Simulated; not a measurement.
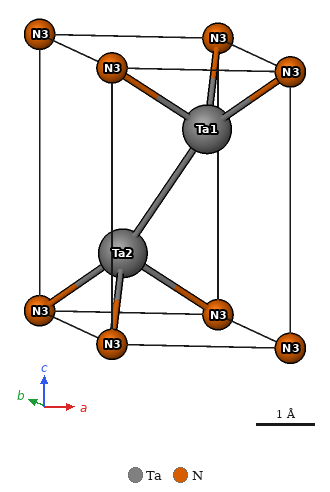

**Figure 1.** The structure (ball-and-stick view of the cell of the calculation, seen slightly off an axis; atoms are numbered from 1 in the order of the input). An atom can appear more than once, as a periodic image. Near neighbours in the periodic cell (some may lie outside the picture): Ta has 3 N at 2.14 to 2.20 Å and 12 Ta at 2.96 to 3.13 Å; N has 6 Ta at 2.14 to 2.20 Å.

**What a change does: single-point calculation on Ta2N**

System: Ta2N (C2/m, 3 atoms in the cell).
Method of run A: DFT PBE, scalar-relativistic, plane waves, PAW, no spin polarisation.

The structure derives from a Materials Project entry. Text and figures count atoms from 1; the logs count them from 0 in places.

**The input, run A**
```yaml
crystal:
  lattice:
    - [3.1011400556, 0.0, 0.0]
    - [-1.5505700278, 2.6856660688, 0.0]
    - [0.0, 0.0, 4.8818900623]
  atoms:
    - { symbol: Ta, position: [0.6759753444, 0.3519506888, 0.7449050322] }
    - { symbol: Ta, position: [0.3240246556, 0.6480493112, 0.2550949678] }
    - { symbol: "N", position: [0.0, 0.0, 0.0] }
basis:
  ecutwfc: 420
kpoints:
  mp_grid: { grid: [18, 18, 10] }
hamiltonian:
  xc: pbe
scf:
  occupations: { method: gaussian, width: 0.15 }
output:
  forces: true
  stress: true
  eigenvalues: true
```

Command:
```bash
dft run input.yaml --threads 2 --pin off --max-ram 5120MiB --backend cpu --events-out ev --progress --plain --runs-dir out
```

Hardware: 2 threads of Intel Xeon @ 2.90GHz (Ice Lake), 192 GiB of memory available, shared host.

**Output, shortened to warnings, some set-up lines, iterations and results (run A)**
```
Basis set: ecut = 420 eV, 773 PW (Γ), exchange–correlation on 48×48×72 points (8 copies of the dense FFT grid, shifted against one another)
Symmetry: 4 space group operations
k-points: 866 of 3240
Initial density: superposition of atomic densities (neutral atoms: chi_scale 0, normalization atom), corrected by the library's trained network
[...]
SCF iter   1: F=—  HF=-20250.906871 eV  |F-HF|=—  |Δ(HF+E_count)|=         —  Δρ=5.33e-3  dr2=1.19e-2  ethr=1.77e-3  ⟨swp⟩=5.0  Hψ=76271  notcnv=0
SCF iter   2: F=—  HF=-20250.905438 eV  |F-HF|=—  |Δ(HF+E_count)|=   1.43e-3  Δρ=3.28e-3  dr2=4.68e-3  ethr=3.83e-5  ⟨swp⟩=1.0  Hψ=24255  notcnv=0
SCF iter   3: F=—  HF=-20250.904782 eV  |F-HF|=—  |Δ(HF+E_count)|=   6.56e-4  Δρ=8.38e-4  dr2=5.04e-4  ethr=1.51e-5  ⟨swp⟩=2.0  Hψ=20222  notcnv=0
SCF iter   4: F=—  HF=-20250.904682 eV  |F-HF|=—  |Δ(HF+E_count)|=   9.96e-5  Δρ=2.72e-4  dr2=2.37e-5  ethr=1.63e-6  ⟨swp⟩=2.0  Hψ=23231  notcnv=0
SCF iter   5: F=—  HF=-20250.904690 eV  |F-HF|=—  |Δ(HF+E_count)|=   7.33e-6  Δρ=4.94e-5  dr2=1.20e-6  ethr=7.65e-8  ⟨swp⟩=2.0  Hψ=22963  notcnv=0
SCF iter   6: F=-20250.904690 eV  HF=-20250.904690 eV  |F-HF|=1.55e-8  |Δ(HF+E_count)|=   1.26e-7  Δρ=1.30e-5  dr2=5.91e-8  ethr=3.23e-10  ⟨swp⟩=4.0  Hψ=73042  notcnv=0
SCF 1 converged in 6 iterations: F = -20250.904690 eV  dr2 = 5.91e-8
SCF converged after 6 iterations
Free energy (F): -20250.904690 eV
Harris-Foulkes:  -20250.904690 eV  (|F-HF|=1.55e-8)
Internal energy: -20250.890856 eV  (E = F + TS)
E sigma→0 (E₀):  -20250.897773 eV
Entropy (-TS):   -0.013834 eV (-4.611 meV/atom)
Fermi energy:    19.692775 eV
--- Per-component energies (eV) ---
  E_band       = -177.058548
  E_kinetic    = 864.549910
  E_local      = -1243.098200  (includes V_loc(G=0)·N_el)
  E_nonlocal   = 73.593393
  E_hartree    = 429.701820
  E_xc         = -498.182064
  E_vxc        = -486.105522  (∫ρ·V_xc dr)
  E_paw        = -16920.627297  (= ΣΔE_a)
  E_vpaw       = -245.401802  (= ΣTr[D̂ρ^β])
  E_aug_tail   = 0.000390  (compensation charges beyond the density's cutoff)
  E_ewald      = -2956.828808
  E_smearing   = -0.013834  (= −TS)
  E_closure    = 0.000000  (closes the sum)
  Σ components = -20250.904690   (vs F -20250.904690, Δ=0.00e0)
--- Forces (eV/Å), atoms counted from 1 ---
  atom   1  Ta     0.00000000    -0.33524865    -0.01244312
  atom   2  Ta     0.00000000     0.33524865     0.01244312
  atom   3  N      0.00000000     0.00000000     0.00000000
  max |Σ_I F_I| component: 5.55e-17 eV/Å
--- Stress (GPa, compression-positive) ---
       -0.259405       0.000000       0.000000
        0.000000       0.906259       2.062540
        0.000000       2.062540       0.445266
  P = ⅓ Tr σ = 0.3640 GPa (3.640 kbar)
```

For run B the input was changed thus:
```diff
+  convergence: { dr2_threshold: 1.0e-14 }
+  max_iter: 100
```

What does this change do to the results?

Both reach the same energy, so the change doesn't alter the result. The SCF takes 11 iterations against 6.

**Output, shortened to warnings, some set-up lines, iterations and results (run B)**
```
Basis set: ecut = 420 eV, 773 PW (Γ), exchange–correlation on 48×48×72 points (8 copies of the dense FFT grid, shifted against one another)
Symmetry: 4 space group operations
k-points: 866 of 3240
Initial density: superposition of atomic densities (neutral atoms: chi_scale 0, normalization atom), corrected by the library's trained network
[...]
SCF iter   1: F=—  HF=-20250.906871 eV  |F-HF|=—  |Δ(HF+E_count)|=         —  Δρ=5.33e-3  dr2=1.19e-2  ethr=1.77e-3  ⟨swp⟩=5.0  Hψ=76271  notcnv=0
SCF iter   2: F=—  HF=-20250.905438 eV  |F-HF|=—  |Δ(HF+E_count)|=   1.43e-3  Δρ=3.28e-3  dr2=4.68e-3  ethr=3.83e-5  ⟨swp⟩=1.0  Hψ=24255  notcnv=0
SCF iter   3: F=—  HF=-20250.904782 eV  |F-HF|=—  |Δ(HF+E_count)|=   6.56e-4  Δρ=8.38e-4  dr2=5.04e-4  ethr=1.51e-5  ⟨swp⟩=2.0  Hψ=20222  notcnv=0
SCF iter   4: F=—  HF=-20250.904682 eV  |F-HF|=—  |Δ(HF+E_count)|=   9.96e-5  Δρ=2.72e-4  dr2=2.37e-5  ethr=1.63e-6  ⟨swp⟩=2.0  Hψ=23231  notcnv=0
SCF iter   5: F=—  HF=-20250.904689 eV  |F-HF|=—  |Δ(HF+E_count)|=   7.11e-6  Δρ=4.94e-5  dr2=1.20e-6  ethr=7.65e-8  ⟨swp⟩=2.0  Hψ=22962  notcnv=0
SCF iter   6: F=—  HF=-20250.904690 eV  |F-HF|=—  |Δ(HF+E_count)|=   9.30e-8  Δρ=1.29e-5  dr2=5.98e-8  ethr=3.86e-9  ⟨swp⟩=2.0  Hψ=23514  notcnv=0
SCF iter   7: F=—  HF=-20250.904690 eV  |F-HF|=—  |Δ(HF+E_count)|=   2.32e-9  Δρ=2.16e-6  dr2=1.96e-9  ethr=1.93e-10  ⟨swp⟩=2.0  Hψ=22328  notcnv=0
SCF iter   8: F=—  HF=-20250.904690 eV  |F-HF|=—  |Δ(HF+E_count)|=  2.58e-10  Δρ=5.58e-7  dr2=9.50e-11  ethr=6.32e-12  ⟨swp⟩=2.3  Hψ=25326  notcnv=0
SCF iter   9: F=—  HF=-20250.904690 eV  |F-HF|=—  |Δ(HF+E_count)|=  2.18e-11  Δρ=5.82e-8  dr2=9.48e-13  ethr=3.06e-13 (applied; sched 1.00e-12)  ⟨swp⟩=2.5  Hψ=27917  notcnv=0
SCF iter  10: F=—  HF=-20250.904690 eV  |F-HF|=—  |Δ(HF+E_count)|=  1.09e-11  Δρ=9.32e-9  dr2=2.33e-14  ethr=3.06e-15 (applied; sched 1.00e-12)  ⟨swp⟩=2.3  Hψ=26690  notcnv=0 …
SCF iter  11: F=-20250.904690 eV  HF=-20250.904690 eV  |F-HF|=7.28e-12  |Δ(HF+E_count)|=  3.64e-12  Δρ=1.54e-9  dr2=6.43e-16  ethr=1.00e-12  ⟨swp⟩=4.4  Hψ=51182  notcnv=0
SCF 1 converged in 11 iterations: F = -20250.904690 eV  dr2 = 6.43e-16
SCF converged after 11 iterations
Free energy (F): -20250.904690 eV
Harris-Foulkes:  -20250.904690 eV  (|F-HF|=7.28e-12)
Internal energy: -20250.890856 eV  (E = F + TS)
E sigma→0 (E₀):  -20250.897773 eV
Entropy (-TS):   -0.013834 eV (-4.611 meV/atom)
Fermi energy:    19.692754 eV
--- Per-component energies (eV) ---
  E_band       = -177.058939
  E_kinetic    = 864.549941
  E_local      = -1243.097601  (includes V_loc(G=0)·N_el)
  E_nonlocal   = 73.593426
  E_hartree    = 429.701164
  E_xc         = -498.182056
  E_vxc        = -486.105509  (∫ρ·V_xc dr)
  E_paw        = -16920.627312  (= ΣΔE_a)
  E_vpaw       = -245.401914  (= ΣTr[D̂ρ^β])
  E_aug_tail   = 0.000390  (compensation charges beyond the density's cutoff)
  E_ewald      = -2956.828808
  E_smearing   = -0.013834  (= −TS)
  E_closure    = 0.000000  (closes the sum)
  Σ components = -20250.904690   (vs F -20250.904690, Δ=0.00e0)
--- Forces (eV/Å), atoms counted from 1 ---
  atom   1  Ta     0.00000000    -0.33523506    -0.01265077
  atom   2  Ta     0.00000000     0.33523506     0.01265077
  atom   3  N      0.00000000     0.00000000     0.00000000
  max |Σ_I F_I| component: 0.00e0 eV/Å
--- Stress (GPa, compression-positive) ---
       -0.259395       0.000000       0.000000
        0.000000       0.906263       2.062515
        0.000000       2.062515       0.445346
  P = ⅓ Tr σ = 0.3641 GPa (3.641 kbar)
```

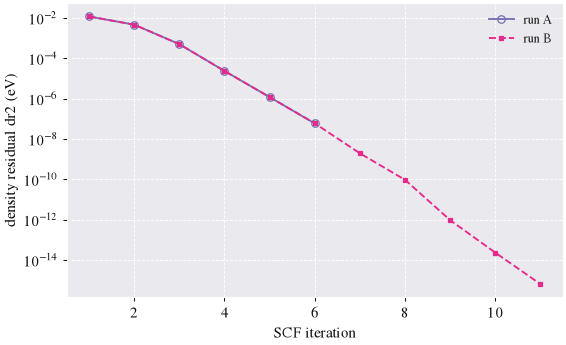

**Figure 2.** Convergence of the two runs: density residual dr2 against the SCF iteration. Run A takes 6 iterations in all, and run B takes 11.

**The two runs side by side**

| quantity | run A | run B |
| --- | --- | --- |
| outcome | converged | converged |
| free energy per atom (eV) | −6750.3016 | −6750.3016 |
| energy per atom, smearing taken to zero (eV) | −6750.2993 | −6750.2993 |
| gap on the mesh (eV) | 0.00 | 0.00 |
| pressure (GPa) | 0.36 | 0.36 |
| largest force (eV/Å) | 0.335 | 0.335 |
| SCF iterations | 6 | 11 |
| irreducible k-points | 866 | 866 |
| plane waves at Γ | 773 | 773 |
| wall time (shared host) | 20 s | 19 s |

For run A: Spin–orbit coupling is left out, which matters for Ta. The cell holds an odd number of electrons but the run has no spin polarisation. For run B: This input holds a deliberate fault: an extremely tight threshold (`scf.convergence.dr2_threshold`). The threshold was met all the same, at the cost of more iterations.
